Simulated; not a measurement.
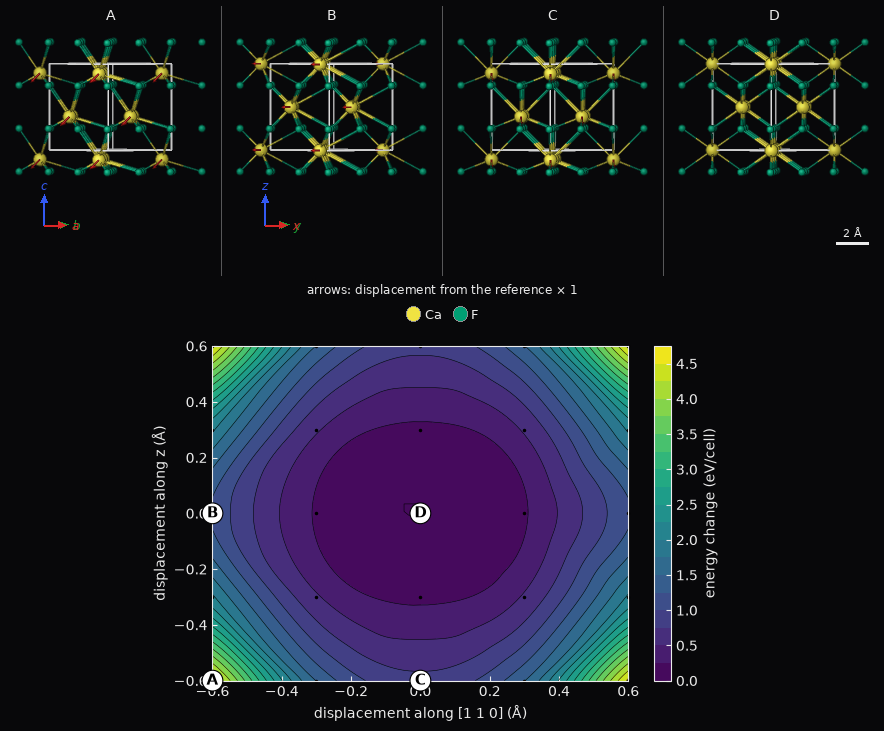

A crystal of CaF2 (Fm-3m): the Ca atom (one in each cell of 3 atoms) is moved over the plane of the Cartesian directions [1 1 0] and z, all else fixed. The map is interpolated between the computed points (dots). The lettered frames are marked on it. The picture is a ball-and-stick view of the conventional cell (4 times the calculation's cell), seen nearly along the normal of the scanned plane. Red arrows: displacements from the reference. Lengths and directions refer to the drawn axes.

Computed with DFT PBE, scalar-relativistic, plane waves, PAW. Set-up: plane-wave cutoff 420 eV; k-point mesh 10 × 10 × 10; occupations gaussian; smearing width 0.05 eV; no spin polarisation. Energies (free energies at the smearing named) are counted from the cell as listed in its source, which wasn't relaxed.

Where is the lowest point of the map, and what else does it tell?

Answer. In pairs of (displacement along [1 1 0] (Å); displacement along z (Å)): the lowest computed point lies at (0.00, 0.00) (0.00 eV/cell), the highest at (−0.60, −0.60), (0.60, 0.60), (0.60, −0.60), (−0.60, 0.60) (4.57 eV/cell).  Over the ranges scanned the energy rises more along the first axis, the displacement along [1 1 0]. The frames lie at A (−0.60, −0.60): 4.57 eV/cell, B (−0.60, 0.00): 1.21 eV/cell, C (0.00, −0.60): 0.82 eV/cell, D (0.00, 0.00): 0.00 eV/cell.

Run times: 9 of the runs behind this (PBE single point; inputs of 3 atoms) took 4.1 to 36 s of wall time each (median 33 s), on one thread of Intel Xeon at 2.5 GHz (Skylake/Cascade Lake). Launch command: `dft run input.yaml --threads 1 --pin off --max-ram 2560MiB --backend cpu --events-out ev --progress --plain --runs-dir out`. The hosts were shared with other jobs. The program was a development build.
